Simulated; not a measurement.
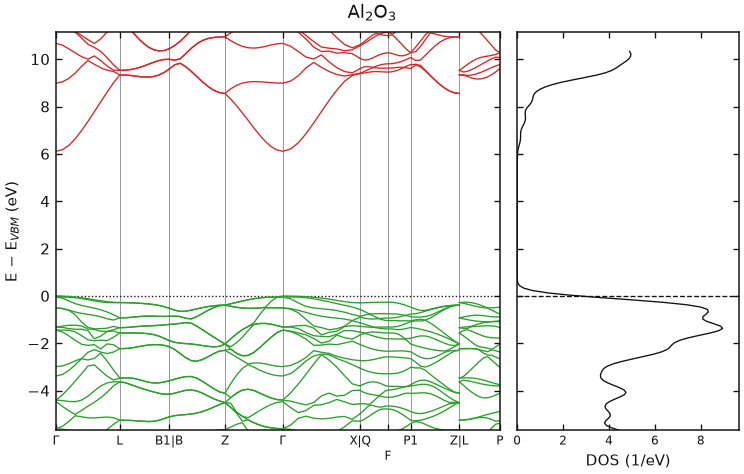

Band structure and density of states. Energies are counted from the top of the valence band. The DOS curve is built from the levels of the k mesh with Gaussians 0.55 eV wide, which also blur the band edges; ripples of that width can come from the mesh.

Question: Which Bravais lattice do the labels of the path belong to?

Answer: A rhombohedral lattice: the path Γ–L–B1|B–Z–Γ–X|Q–F–P1–Z|L–P runs through the special points of its Brillouin zone.

The material is corundum-type Al$_{2}$O$_{3}$, space group R-3c (No. 167), 10 atoms in the primitive cell; a = 4.760 Å, c = 12.996 Å (hexagonal axes).

Level of theory: PBEsol, built-in PAW, no spin polarisation, no spin-orbit coupling, 7×7×7 k mesh, 420 eV cutoff.

Question: Read off the fundamental gap and say whether it is direct.

Answer: The material is gapped. The gap along this path is 6.11 eV and direct: both edges lie at Γ.

The PAW data sets were made with another functional. LDA, GGA and most meta-GGA functionals understate gaps. In reduced coordinates of the cell that was run, L is (0.5, 0, 0), B1 is (0.5, 0.234, −0.234), B is (0.766, 0.5, 0.234), Z is (0.5, 0.5, 0.5), X is (0.367, 0, −0.367), Q is (0.633, 0.367, 0), F is (0.5, 0.5, 0), P1 is (0.633, 0.633, 0.234) and P is (0.766, 0.367, 0.367).

Run time: the PBEsol band structure behind this (10 atoms in its input) needed 5.4 s on 4 threads of Intel Xeon at 2.7 GHz, with a peak memory of 0.56 GiB. The command was `dft run input.yaml --threads 4 --pin off --max-ram 11264MiB --backend cpu --events-out ev --progress --plain --runs-dir out`. The host was shared with other jobs. The program was a development build.
